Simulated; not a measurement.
The coordinates of a crystal:

```
Co
1.0
     2.51881    0.00000    0.00000
    -1.25941    2.18136    0.00000
     0.00000    0.00000    8.16805
Co
4
Direct
  0.00000 0.00000 0.00000
  0.33333 0.66667 0.25000
  0.00000 0.00000 0.50000
  0.66667 0.33333 0.75000
```

**What crystal do these data define?**

The element is cobalt. It belongs to space group P6_3/mmc (No. 194) and has a primitive hexagonal lattice. Among the common structure types it is double hexagonal close-packed (α-La type). The cell holds four atoms. The Co atoms are each bonded to twelve Co at 2.51 to 2.52 Å. The bonds build a three-dimensional framework.

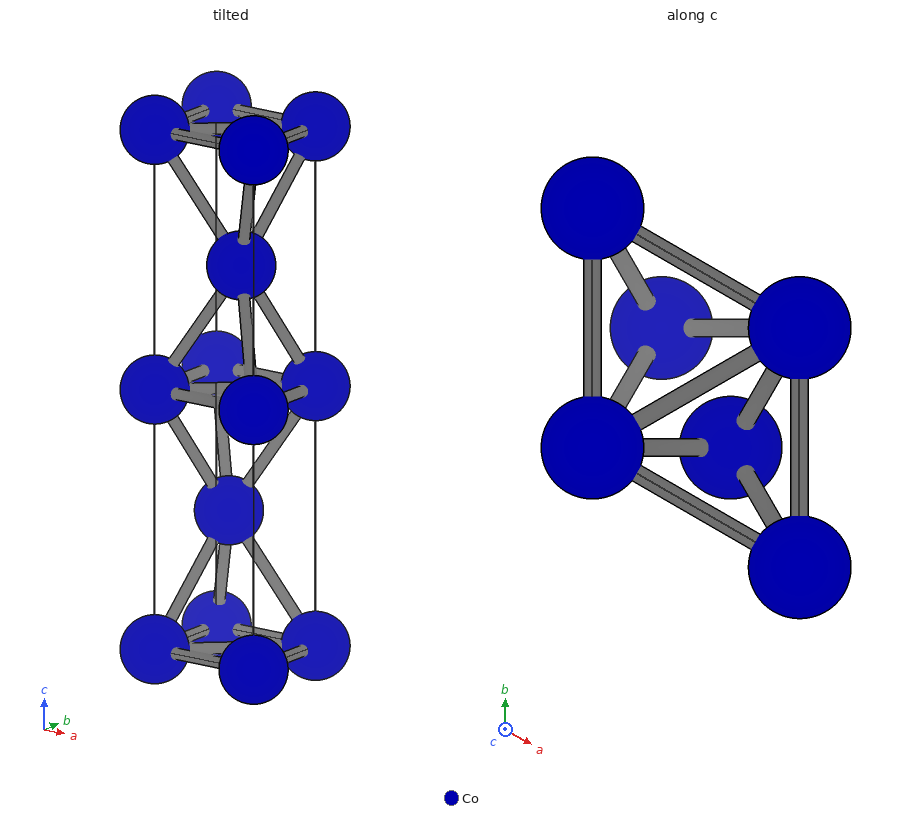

A ball-and-stick rendering, viewed slightly off an axis and along the c axis. Thin lines show the conventional unit cell, with boundary atoms drawn in all their periodic places.

It goes back to a structure listed in the Materials Project. The cell was then strained or its atoms displaced on purpose. It was relaxed at fixed volume with the program, DFT PBE, scalar-relativistic, plane waves, PAW.

At this level of theory the cell isn't at rest (stretched, at -6 GPa), so its distances can differ from those at equilibrium, the more so the softer the solid.

The PBE fixed-volume relaxation behind this (4 atoms in its input) took 1.8 min on one thread of Arm Neoverse V2. The command was `dft run input.yaml --threads 1 --pin off --max-ram 2560MiB --backend cpu --events-out ev --progress --plain --runs-dir out`. The host was shared with other jobs. The program was a development build.
